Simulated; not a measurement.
**GaN: single-point calculation (part 2 of 2)**

Continued. System: GaN (slab, 30 atoms in the cell). Method: DFT PBEsol, scalar-relativistic, plane waves, PAW, no spin polarisation; cutoff 420 eV, 6×5×1 k-mesh, Gaussian smearing of 0.05 eV. The structure derives from an entry of the Crystallography Open Database. It belongs to a series of runs on one base structure; here: (1 1 1) slab cut from the bulk.

## Output, continued
```
  k-point 1: bands = ["-14.9664", "-14.6648", "-14.4354", "-14.3511", "-14.2577", "-14.1978", "-14.1632", "-14.1535", "-14.0887", "-14.0642", "-14.0358", "-13.7435", "-13.4856", "-13.1865", "-13.1289", "-13.0875", "-13.0482", "-13.0064", "-12.9199", "-12.9074", "-12.8665", "-12.8482", "-12.8439", "-12.7368", "-12.7028", "-12.6607", "-12.6493", "-12.6402", "-12.6206", "-12.6145", "-12.6080", "-12.5855", "-12.5794", "-12.5721", "-12.5619", "-12.5560", "-12.5493", "-12.5420", "-12.5340", "-12.5193",
      "-12.5152", "-12.5039", "-12.4866", "-12.4781", "-12.4645", "-12.4571", "-12.4463", "-12.4348", "-12.4212", "-12.4124", "-12.4066", "-12.3978", "-12.3854", "-12.3789", "-12.3707", "-12.3609", "-12.3535", "-12.3483", "-12.3468", "-12.3366", "-12.3299", "-12.3117", "-12.3072", "-12.2925", "-12.2752", "-12.2612", "-12.2467", "-12.2349", "-12.1626", "-12.1383", "-12.1171", "-12.1028", "-12.0879", "-12.0841", "-12.0460", "-11.8882", "-11.8594", "-11.8167", "-11.4320", "-11.1703",
      "-11.1366", "-10.9398", "-10.7879", "-10.6760", "-10.6547", "-10.5721", "-10.4701", "-10.3649", "-10.0108", "-9.8877", "-5.8243", "-5.6085", "-5.3660", "-5.3304", "-5.0928", "-5.0502", "-4.9399", "-4.7735", "-4.5714", "-4.4678", "-4.2039", "-4.0239", "-3.5622", "-3.0591", "-3.0111", "-2.8423", "-2.7988", "-2.4371", "-2.1742", "-2.0238", "-1.8717", "-1.7571", "-1.6722", "-1.5795", "-1.4659", "-1.3283", "-1.1182", "-1.0433", "-0.9103", "-0.8621",
      "-0.7197", "-0.6816", "-0.6078", "-0.4186", "-0.3528", "-0.2697", "-0.1216", "0.1406", "0.3371", "0.3983", "0.5757", "0.6758", "1.1590", "1.2683", "1.5861", "1.7203", "2.6506", "3.0349", "3.2925", "4.4286", "5.4259", "5.5914", "5.8538", "5.9428", "6.2763", "6.4259", "6.5070", "6.6832", "6.8692", "6.9077", "7.0595", "7.1914", "7.3693", "7.5508", "7.7925", "7.9182", "8.0538", "8.2903", "8.3997", "8.4679",
      "8.5633", "8.5915", "8.6185", "8.7665", "8.8245"]
  k-point 2: bands = ["-14.7307", "-14.5447", "-14.4706", "-14.3786", "-14.2980", "-14.2422", "-14.2040", "-14.1472", "-14.1036", "-14.0815", "-14.0500", "-13.7399", "-13.4815", "-13.1811", "-13.1308", "-13.0845", "-13.0533", "-13.0053", "-12.9074", "-12.8989", "-12.8625", "-12.8394", "-12.8381", "-12.7377", "-12.7027", "-12.6569", "-12.6436", "-12.6326", "-12.6220", "-12.6126", "-12.6002", "-12.5882", "-12.5852", "-12.5686", "-12.5633", "-12.5502", "-12.5446", "-12.5391", "-12.5298", "-12.5089",
      "-12.4958", "-12.4827", "-12.4769", "-12.4651", "-12.4578", "-12.4518", "-12.4437", "-12.4318", "-12.4195", "-12.4106", "-12.3993", "-12.3870", "-12.3785", "-12.3737", "-12.3688", "-12.3588", "-12.3521", "-12.3486", "-12.3365", "-12.3345", "-12.3218", "-12.3107", "-12.3056", "-12.2828", "-12.2693", "-12.2580", "-12.2499", "-12.1956", "-12.1677", "-12.1478", "-12.1090", "-12.1008", "-12.0906", "-12.0678", "-12.0279", "-11.9615", "-11.8569", "-11.8424", "-11.7168", "-11.5870",
      "-11.2346", "-11.0166", "-10.9108", "-10.7246", "-10.6610", "-10.5402", "-10.4877", "-10.3080", "-10.1423", "-9.8722", "-5.6107", "-5.1499", "-5.0926", "-4.8633", "-4.7390", "-4.6659", "-4.4831", "-4.3654", "-4.3531", "-4.2403", "-3.8988", "-3.6871", "-3.5603", "-3.3606", "-3.1658", "-2.9580", "-2.7299", "-2.6229", "-2.4597", "-2.1610", "-2.1109", "-1.9793", "-1.9456", "-1.7450", "-1.6058", "-1.4971", "-1.4100", "-1.2937", "-1.1791", "-1.1172",
      "-1.0210", "-0.8660", "-0.6929", "-0.5834", "-0.5249", "-0.3231", "-0.1555", "0.0418", "0.0732", "0.2683", "0.5348", "0.8036", "1.1324", "1.1492", "1.4798", "1.6839", "2.9485", "3.1001", "3.3051", "5.1374", "5.5060", "5.8010", "6.1137", "6.1697", "6.2774", "6.4950", "6.5263", "6.7986", "6.9309", "7.1077", "7.2780", "7.3915", "7.4703", "7.6544", "7.7676", "8.0083", "8.1290", "8.2347", "8.2696", "8.3129",
      "8.4485", "8.5352", "8.6212", "8.6818", "8.7616"]
  k-point 15: bands = ["-14.6307", "-14.4953", "-14.3990", "-14.3523", "-14.3101", "-14.2596", "-14.2107", "-14.1665", "-14.1196", "-14.0753", "-14.0599", "-13.7282", "-13.4714", "-13.1770", "-13.1229", "-13.0838", "-13.0548", "-13.0036", "-12.9049", "-12.9038", "-12.8678", "-12.8443", "-12.8286", "-12.7333", "-12.6879", "-12.6452", "-12.6339", "-12.6208", "-12.6167", "-12.6095", "-12.5971", "-12.5767", "-12.5708", "-12.5647", "-12.5531", "-12.5471", "-12.5415", "-12.5269", "-12.5208", "-12.5139",
      "-12.4934", "-12.4849", "-12.4775", "-12.4653", "-12.4564", "-12.4513", "-12.4372", "-12.4311", "-12.4195", "-12.4125", "-12.4039", "-12.3930", "-12.3821", "-12.3791", "-12.3731", "-12.3681", "-12.3489", "-12.3383", "-12.3325", "-12.3268", "-12.3091", "-12.3027", "-12.2936", "-12.2751", "-12.2464", "-12.2428", "-12.2078", "-12.1557", "-12.1320", "-12.1136", "-12.1053", "-12.0975", "-12.0838", "-12.0575", "-11.9713", "-11.8978", "-11.8529", "-11.8379", "-11.6742", "-11.4486",
      "-11.3906", "-11.2175", "-11.1086", "-10.9391", "-10.8403", "-10.7736", "-10.6017", "-10.5055", "-10.1223", "-9.9594", "-5.6375", "-5.5016", "-5.2626", "-5.1631", "-4.9649", "-4.7837", "-4.5319", "-4.3875", "-4.1936", "-4.0231", "-3.8106", "-3.5011", "-3.2353", "-3.1621", "-2.9276", "-2.8717", "-2.7075", "-2.4547", "-2.4133", "-2.0686", "-1.9259", "-1.7471", "-1.6540", "-1.5727", "-1.4192", "-1.3275", "-1.2604", "-1.0504", "-0.9915", "-0.8505",
      "-0.7942", "-0.6886", "-0.6191", "-0.4801", "-0.4258", "-0.3084", "-0.1544", "-0.1148", "0.0633", "0.2380", "0.3067", "0.6972", "1.0686", "1.2111", "1.5828", "1.7612", "3.1370", "3.2890", "3.5053", "5.2089", "5.4941", "5.6070", "5.7427", "5.8421", "5.9951", "6.1074", "6.1762", "6.4216", "6.6703", "6.8340", "7.0019", "7.1910", "7.3272", "7.4165", "7.5506", "7.7340", "7.8789", "8.0089", "8.1038", "8.1553",
      "8.2355", "8.3318", "8.4070", "8.5314", "8.7001"]
```

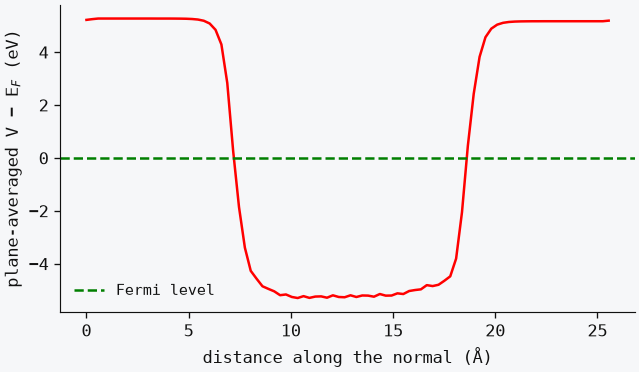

*Plane average of the electrostatic potential energy of an electron across the cell, from the Fermi level.*

The vacuum level lies 5.17 eV above the Fermi level on the upper side and 5.27 eV on the lower.

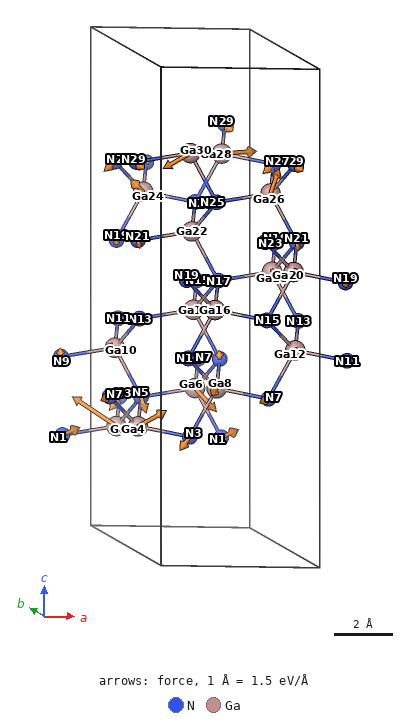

*Forces on the atoms as orange arrows (ball-and-stick view of the cell of the calculation, with the vacuum cut short, seen slightly off an axis; bonded neighbours outside the cell are drawn too; atoms are numbered from 1 in the order of the input); the smallest are left out.*

The largest act on Ga2 (2.82 eV/Å); Ga28 (2.16 eV/Å); Ga4 (1.91 eV/Å); Ga6 (1.71 eV/Å), among others. The geometry is not a stationary point of this energy.

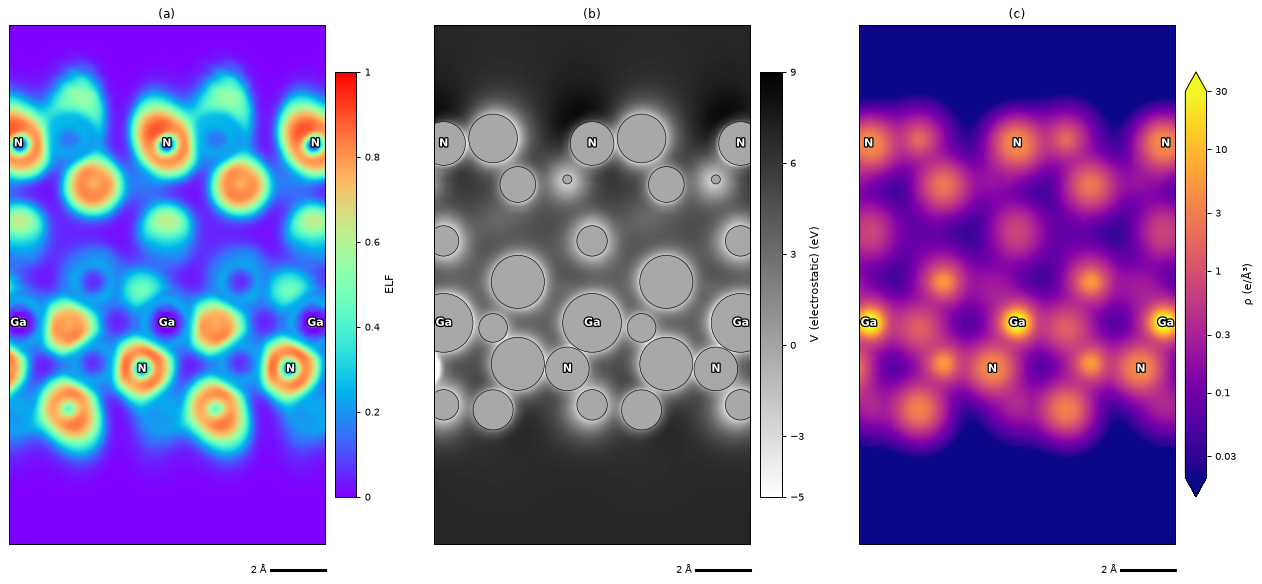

*(a) ELF; (b) electrostatic potential energy of an electron; (c) valence charge density (pseudo) on the (010) plane of the calculation cell, a cut from vacuum to vacuum. Grey discs, where drawn, cover atomic cores.*

Atoms in the plane: N and Ga. Ga–N (1.95 Å): ρ is about 0.74 e/Å³ halfway; the ELF is about 0.45 at the midpoint. The density dies away to nearly zero in the vacuum. The plotted fields are those of the smooth pseudo-waves, so they aren't physical inside the PAW spheres.

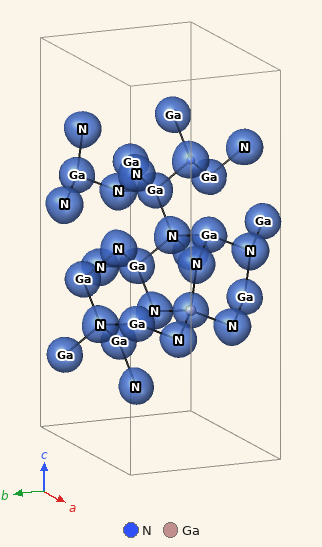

*Isosurface of the valence charge density (pseudo) at 1 e/Å³ (blue), seen at an oblique angle. Sticks mark near contacts.*

At this value the density breaks into separate islands; it holds about 70 % of the electrons treated as valence (semicore included). It is pinched off along the Ga–N (1.95 Å) contacts. On the grid the lowest density along these lines, outside the cores, is 0.73 e/Å³ (Ga–N, 1.95 Å).

The run was set up as follows.

## Input
```yaml
crystal:
  lattice:
    - [5.5123876365, 0.0, 0.0]
    - [-2.7561938182, 5.4240985502, 0.0]
    - [0.0, 0.0, 25.8365893539]
  atoms:
    - { symbol: "N", position: [0.7335467276, 0.8004267885, 0.2902859931] }
    - { symbol: Ga, position: [0.1232642624, 0.9131951915, 0.2975511417] }
    - { symbol: "N", position: [0.2953629916, 0.2573926498, 0.3197261978] }
    - { symbol: Ga, position: [0.0184138597, 0.3701610528, 0.3269913463] }
    - { symbol: "N", position: [0.1905125889, 0.7143585111, 0.3491664025] }
    - { symbol: Ga, position: [0.5802301237, 0.8271269141, 0.356431551] }
    - { symbol: "N", position: [0.7523288529, 0.1713243724, 0.3786066071] }
    - { symbol: Ga, position: [0.4753797211, 0.2840927755, 0.3858717557] }
    - { symbol: "N", position: [0.6474784502, 0.6282902337, 0.4080468118] }
    - { symbol: Ga, position: [0.0371959851, 0.7410586368, 0.4153119603] }
    - { symbol: "N", position: [0.2092947142, 0.0852560951, 0.4374870164] }
    - { symbol: Ga, position: [0.9323455824, 0.1980244981, 0.444752165] }
    - { symbol: "N", position: [0.1044443115, 0.5422219564, 0.4669272211] }
    - { symbol: Ga, position: [0.4941618464, 0.6549903594, 0.4741923696] }
    - { symbol: "N", position: [0.6662605755, 0.9991878177, 0.4963674257] }
    - { symbol: Ga, position: [0.3893114437, 0.1119562208, 0.5036325743] }
    - { symbol: "N", position: [0.5614101729, 0.456153679, 0.5258076304] }
    - { symbol: Ga, position: [0.9511277077, 0.5689220821, 0.5330727789] }
    - { symbol: "N", position: [0.1232264368, 0.9131195404, 0.555247835] }
    - { symbol: Ga, position: [0.846277305, 0.0258879434, 0.5625129836] }
    - { symbol: "N", position: [0.0183760342, 0.3700854017, 0.5846880397] }
    - { symbol: Ga, position: [0.408093569, 0.4828538047, 0.5919531882] }
    - { symbol: "N", position: [0.5801922982, 0.827051263, 0.6141282443] }
    - { symbol: Ga, position: [0.3032431664, 0.939819666, 0.6213933929] }
    - { symbol: "N", position: [0.4753418955, 0.2840171243, 0.643568449] }
    - { symbol: Ga, position: [0.8650594304, 0.3967855274, 0.6508335975] }
    - { symbol: "N", position: [0.0371581595, 0.7409829857, 0.6730086537] }
    - { symbol: Ga, position: [0.7602090277, 0.8537513887, 0.6802738022] }
    - { symbol: "N", position: [0.9323077568, 0.197948847, 0.7024488583] }
    - { symbol: Ga, position: [0.3220252917, 0.31071725, 0.7097140069] }
basis:
  ecutwfc: 420
kpoints:
  mp_grid: { grid: [6, 5, 1] }
hamiltonian:
  xc: pbesol
scf:
  occupations: { method: gaussian, width: 0.05 }
output:
  forces: true
  stress: true
  eigenvalues: true
  write_density: true
  write_potential: true
  elf: true
  volumetric_format: npy
efield:
  axis: 3
  dipole_correction: true
  ramp_width: 0.04
```

Launch command:
```bash
dft run input.yaml --threads 4 --pin off --max-ram 10240MiB --backend cpu --events-out ev --progress --plain --runs-dir out
```

## Results in brief

| quantity | value |
| --- | --- |
| outcome | converged |
| electrons treated | 270 |
| free energy | −61830.7293 eV |
| work function, top face | 5.17 eV |
| work function, bottom face | 5.27 eV |
| Fermi energy | 1.664 eV |
| gap on the k-point mesh | none (metallic) |
| work function (upper face) | 5.17 eV |
| largest force (length of the vector) | 2.820 eV/Å |
| hardware | 4 threads of Arm Neoverse V1, 24 GiB of memory available, shared host |
| wall time | 3.1 min (CPU time 12 min) |
| peak memory | 3.2 GiB |

## Remarks

The program warns: the exchange-correlation potential is rough where the density is thin.
